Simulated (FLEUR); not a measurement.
**A series of single points on MoP**

System: MoP (2 atoms in the cell).
Method: Kohn-Sham DFT of a periodic cell, AM05, all-electron, no spin polarisation (FLEUR MaX-R8.1 (later development tree)).

The 5 runs differ only in the geometry, by an even scaling of the cell at fixed fractional positions. The structure derives from an entry of the Crystallography Open Database.

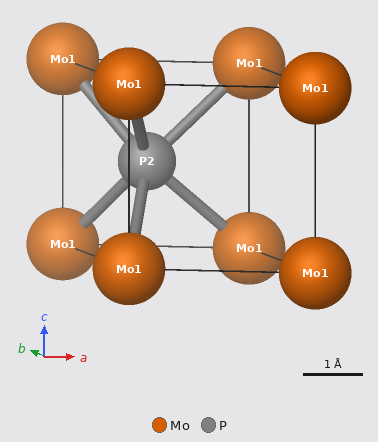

Figure 1. The structure of run 3 (ball-and-stick view of the cell of the calculation, seen slightly off an axis; atoms are numbered from 1 in the order of the input).

**Input of run 3**
```
<?xml version="1.0" encoding="UTF-8" standalone="no"?>
<fleurInput fleurInputVersion="0.39">
   <comment>
      MoP                                                                                                 
   </comment>
   <calculationSetup>
      <cutoffs Kmax="5.51" Gmax="17.1" GmaxXC="17.1" numbands="0"/>
      <scfLoop itmax="60" minDistance="0.00001" maxIterBroyd="15" imix="Anderson" alpha="0.05" precondParam="0.0" spinf="2.0" sdNocoIR="T"/>
      <coreElectrons ctail="T" frcor="F" kcrel="0" coretail_lmax="0"/>
      <xcFunctional name="LibXC" relativisticCorrections="F">
         <LibXCName exchange="gga_x_am05" correlation="gga_c_am05"/>
      </xcFunctional>
      <magnetism jspins="1"/>
      <soc l_soc="F" theta="0.0" phi="0.0" spav="F"/>
      <expertModes spex="0" secvar="F"/>
      <geometryOptimization l_f="F" forcealpha="1.0" forcemix="BFGS" epsdisp="0.00001" epsforce="0.00001"/>
      <ldaU l_linMix="F" mixParam="0.05" spinf="1.0"/>
   </calculationSetup>
   <cell>
      <bzIntegration valenceElectrons="25.0" mode="hist" fermiSmearingEnergy="0.00183747">
         <kPointListSelection listName="default-1"/>
         <!-- k-points included here -->
         <xi:include xmlns:xi="http://www.w3.org/2001/XInclude" href="kpts.xml"> </xi:include>
      </bzIntegration>
      <!-- symmetry operations included here -->
      <xi:include xmlns:xi="http://www.w3.org/2001/XInclude" href="sym.xml"> </xi:include>
      <bulkLattice scale="1.0000000000">
         <bravaisMatrix>
            <row-1>    6.0905872995857990     0.0000000000000000     0.0000000000000000</row-1>
            <row-2>   -3.0452936497928995     5.2746033254133708     0.0000000000000000</row-2>
            <row-3>    0.0000000000000000     0.0000000000000000     6.0301160635985998</row-3>
         </bravaisMatrix>
      </bulkLattice>
   </cell>
   <atomSpecies>
      <species name="Molybdenum (Mo)" element="Mo" atomicNumber="42">
         <mtSphere radius="2.38" gridPoints="811" logIncrement="0.016"/>
         <atomicCutoffs lmax="10" lnonsphr="8"/>
         <electronConfig flipSpins="F">
            <coreConfig>(1s1/2) (2s1/2) (2p1/2) (2p3/2) (3s1/2) (3p1/2) (3p3/2) (3d3/2) (3d5/2)</coreConfig>
            <valenceConfig>(4s1/2) (4p1/2) (4p3/2) (5s1/2) (4d3/2) (4d5/2)</valenceConfig>
            <stateOccupation state="(5s1/2)" spinUp="0.500000" spinDown="0.500000"/>
            <stateOccupation state="(4d3/2)" spinUp="1.000000" spinDown="1.000000"/>
            <stateOccupation state="(4d5/2)" spinUp="1.500000" spinDown="1.500000"/>
         </electronConfig>
         <energyParameters s="5" p="5" d="4" f="4"/>
         <lo type="SCLO" l="0" n="4" eDeriv="0"/>
         <lo type="SCLO" l="1" n="4" eDeriv="0"/>
         <lo type="SCLO" l="1" n="4" eDeriv="1"/>
         <lo type="SCLO" l="2" n="4" eDeriv="2"/>
         <lo type="SCLO" l="3" n="4" eDeriv="2"/>
      </species>
      <species name="Phosphorous (P)" element="P" atomicNumber="15">
         <mtSphere radius="1.78" gridPoints="609" logIncrement="0.019"/>
         <atomicCutoffs lmax="8" lnonsphr="6"/>
         <electronConfig flipSpins="F">
            <coreConfig>(1s1/2) (2s1/2)</coreConfig>
            <valenceConfig>(2p1/2) (2p3/2) (3s1/2) (3p1/2) (3p3/2)</valenceConfig>
            <stateOccupation state="(3p1/2)" spinUp="0.500000" spinDown="0.500000"/>
            <stateOccupation state="(3p3/2)" spinUp="1.000000" spinDown="1.000000"/>
         </electronConfig>
         <energyParameters s="3" p="3" d="3" f="4"/>
         <lo type="SCLO" l="1" n="2" eDeriv="0"/>
         <lo type="SCLO" l="0" n="3" eDeriv="2"/>
         <lo type="SCLO" l="2" n="3" eDeriv="2"/>
         <lo type="SCLO" l="3" n="4" eDeriv="2"/>
      </species>
   </atomSpecies>
   <atomGroups>
      <atomGroup species="Molybdenum (Mo)">
         <relPos label="                   1">.0000000000 .0000000000 .0000000000</relPos>
         <force calculate="T" relaxXYZ="TTT"/>
      </atomGroup>
      <atomGroup species="Phosphorous (P)">
         <relPos label="                   2">1.000/3.000 -1.000/3.000 1.000/2.000</relPos>
         <force calculate="T" relaxXYZ="TTT"/>
      </atomGroup>
   </atomGroups>
   <output dos="F" band="F" slice="F">
      <checks vchk="F" cdinf="F"/>
      <bandDOS minEnergy="-.5*Htr" maxEnergy="0.5*Htr" sigma="0.015" storeEVData="T"/>
      <vacuumDOS vacdos="F" integ="F" star="F" nstars="0" locx1="0.0" locy1="0.0" locx2="0.0" locy2="0.0" nstm="0" tworkf="0.0"/>
      <unfoldingBand unfoldBand="F" supercellX="1" supercellY="1" supercellZ="1"/>
      <plotting iplot="0" polar="F">
         <plot TwoD="T" vec1="  1.0  0.0  0.0" vec2="  0.0  1.0  0.0" vec3="  0.0  0.0  1.0" zero="  0.0  0.0  0.0" file="plot"/>
      </plotting>
      <chargeDensitySlicing numkpt="0" minEigenval="0.0" maxEigenval="0.0" nnne="0" pallst="F"/>
      <specialOutput eonly="F"/>
      <moessbauerParams electricFieldGradient="T" isomerShift="T" coreHyperfine="T" valenceHyperfine="T"/>
      <magneticCircularDichroism mcd="F" energyLo="-10.0" energyUp="0.0"/>
   </output>
  <!-- We include the file relax.xml here to enable relaxations (see documentation) -->
  <xi:include xmlns:xi="http://www.w3.org/2001/XInclude" href="relax.xml"> <xi:fallback/> </xi:include>
</fleurInput>
```

Command:
```bash
inpgen -f crystal.txt -profile fastHighL; fleur_MPI
```

Lattice vectors (Å) and fractional positions of run 3:
```
   3.223000    0.000000    0.000000
  -1.611500    2.791200    0.000000
   0.000000    0.000000    3.191000
Mo  0.000000  0.000000  0.000000
P   0.333333  0.666667  0.500000
```

Run 4 has the same physical settings and fractional positions; its lattice vectors (Å) are:
```
   3.265413    0.000000    0.000000
  -1.632706    2.827930    0.000000
   0.000000    0.000000    3.232992
```

**Results, with one run withheld**

```tsv
run	volume per atom (Å³)	free energy per atom, from the lowest run given (meV)
1	13.492	13.08
2	13.779	0.00
3	14.353	2.53
4	14.927	?
5	15.214	64.00
```

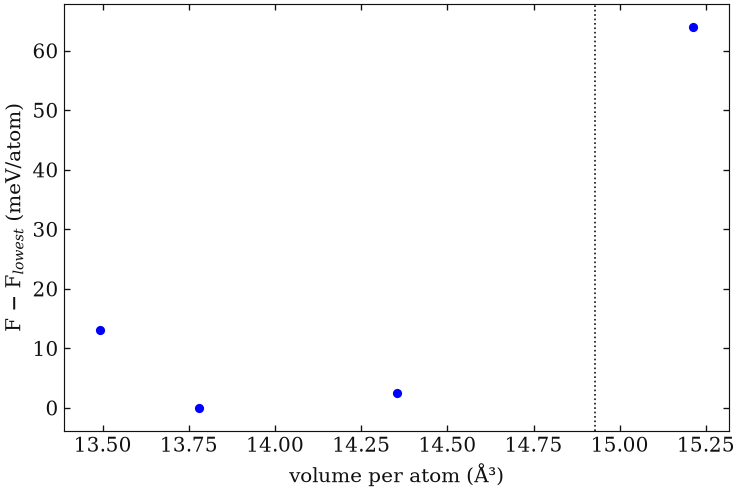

Figure 2. Free energy per atom of the runs given; the dotted line marks run 4.

What should run 4 give?

A quadratic polynomial in V^(−2/3) (the Birch–Murnaghan form), fitted to the 4 runs given, misses them by at most 0.08 meV per atom. With x = V^(−2/3) − 0.17066 Å⁻², it reads F = −1.831 − 2127.8 x + 8.1153e+05 x² (meV per atom). At run 4 it gives 36.78 meV per atom, and the run itself gives 36.91. The fit has its minimum at 14.022 Å³ per atom, where V d²F/dV² gives 244 GPa. Cell shape and fractional positions are held, so this is the stiffness under even scaling; the relaxed bulk modulus wasn't computed.

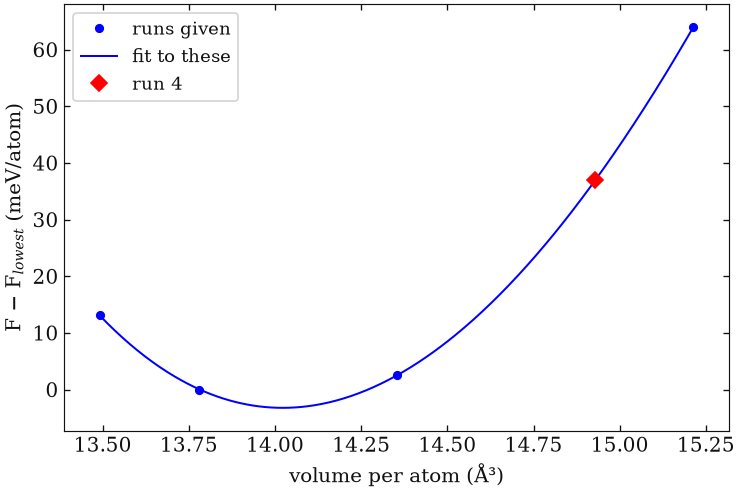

Figure 3. The fit and the withheld run.

**Output (run 4)**
```
Welcome to FLEUR        (www.flapw.de)
      MaX-Release 8.1          (www.max-centre.eu)
 func_ids         135         120         135         120
The functional 'Armiento & Mattsson 05' is an exchange functional, it belongs to the 'GGA' family and is defined in the reference(s):
[1] R. Armiento and A. E. Mattsson.,  Phys. Rev. B 72, 085108 (2005)
[2] A. E. Mattsson, R. Armiento, J. Paier, G. Kresse, J. M. Wills, and T. R. Mattsson.,  J. Chem. Phys. 128, 084714 (2008)
The functional 'Armiento & Mattsson 05' is a correlation functional, it belongs to the 'GGA' family and is defined in the reference(s):
[1] R. Armiento and A. E. Mattsson.,  Phys. Rev. B 72, 085108 (2005)
[2] A. E. Mattsson, R. Armiento, J. Paier, G. Kresse, J. M. Wills, and T. R. Mattsson.,  J. Chem. Phys. 128, 084714 (2008)
 Using same functional for VXC and EXC

 ========== k-point set info ==========
 Selected k-point list: default-1
 k-point list type: mesh
 10 x 10 x 8
 Number of k points: 70

 ------------Calculation Setup---------------------------
 Number of MPI-tasks      :            1
 Number of PE/node        :            1
 Number of OMP-threads    :            1
 Most efficient MPI parallelization for:
           1           2           5           7          10          14          35          70
 Additional eigenvalue parallelization possible
 Number of basis functions:          654
 Approximate size of matrices (H+S) per k-point:         0.013 GB
 --------------------------------------------------------

 Iteration:     1   Distance:      15.66538562 me/bohr^3

 Iteration:     2   Distance:      13.41416921 me/bohr^3

 Iteration:     3   Distance:       5.88371712 me/bohr^3

 Iteration:     4   Distance:       6.78216705 me/bohr^3

 Iteration:     5   Distance:       1.84507364 me/bohr^3

 Iteration:     6   Distance:       0.59681137 me/bohr^3

 Iteration:     7   Distance:       0.22612566 me/bohr^3

 Iteration:     8   Distance:       0.05125300 me/bohr^3

 Iteration:     9   Distance:       0.03674325 me/bohr^3

 Iteration:    10   Distance:       0.00430939 me/bohr^3

 Iteration:    11   Distance:       0.00399717 me/bohr^3

 Iteration:    12   Distance:       0.00058283 me/bohr^3

 Iteration:    13   Distance:       0.00007628 me/bohr^3

 Iteration:    14   Distance:       0.00009600 me/bohr^3

 Iteration:    15   Distance:       0.00002189 me/bohr^3

 Iteration:    16   Distance:       0.00001994 me/bohr^3

 Iteration:    17   Distance:       0.00000764 me/bohr^3

 ********************************************************************
 Run finished successfully
 Stop message:
   all done
 ********************************************************************
```

Cost: 5 timed runs behind this (AM05 equation of state; inputs of 2 atoms) needed 1.9 to 2.8 min of wall time each (median 2.3 min), on one thread of Intel Xeon 6975P-C (Granite Rapids). The hosts were shared, so the times are rough.
